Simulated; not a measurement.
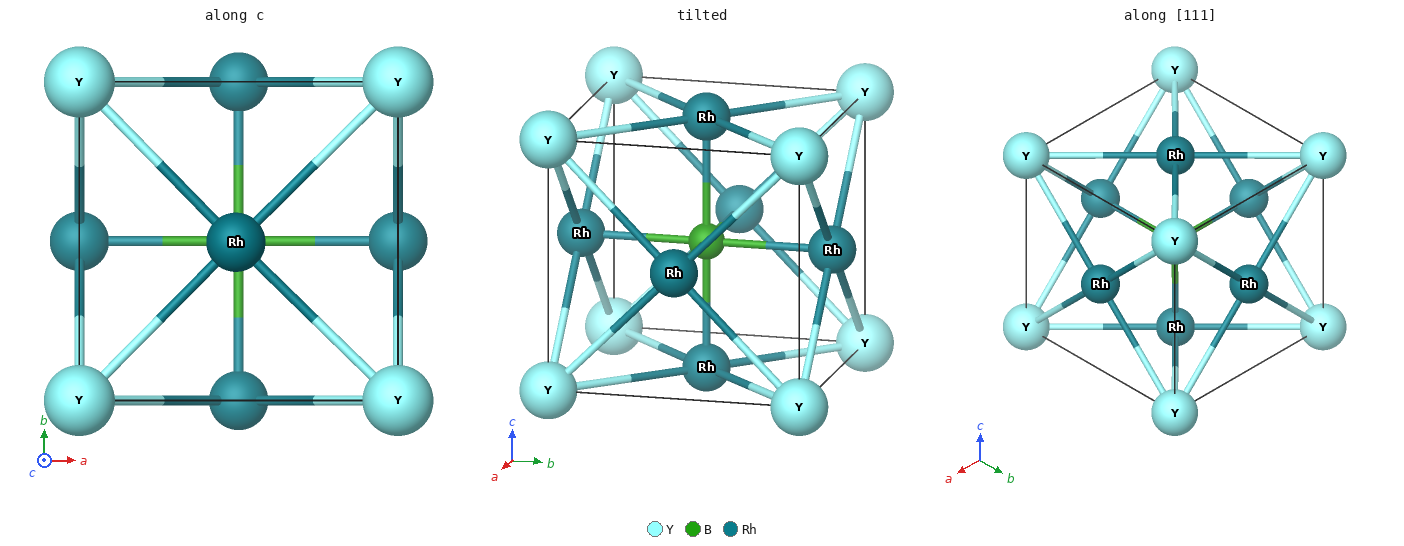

Crystal structure, ball-and-stick style, seen along the c axis, slightly off an axis and along [111]. The edges of the unit cell are marked.

> Read off the composition.

YBRh$_{3}$. The cell holds 1 Y, 1 B, 3 Rh, counting shared atoms by their share.

> What does the coordination shell of B look like?

Each B has six Rh in an octahedral arrangement.

> Is the bonded network molecular, chain-like, layered or three-dimensional?

The bonds build a three-dimensional framework.

Source of the structure: a structure as deposited in the Crystallography Open Database. The cell was then strained or its atoms displaced on purpose. The program was used for an electronic-structure calculation on it.

At this level of theory the cell isn't at rest (compressed, at 5 GPa), so its distances can differ from those at equilibrium, the more so the softer the solid.

The PBE single point behind this (5 atoms in its input) took 93 s (wall time) on one thread (processor not recorded). The program was a development build.
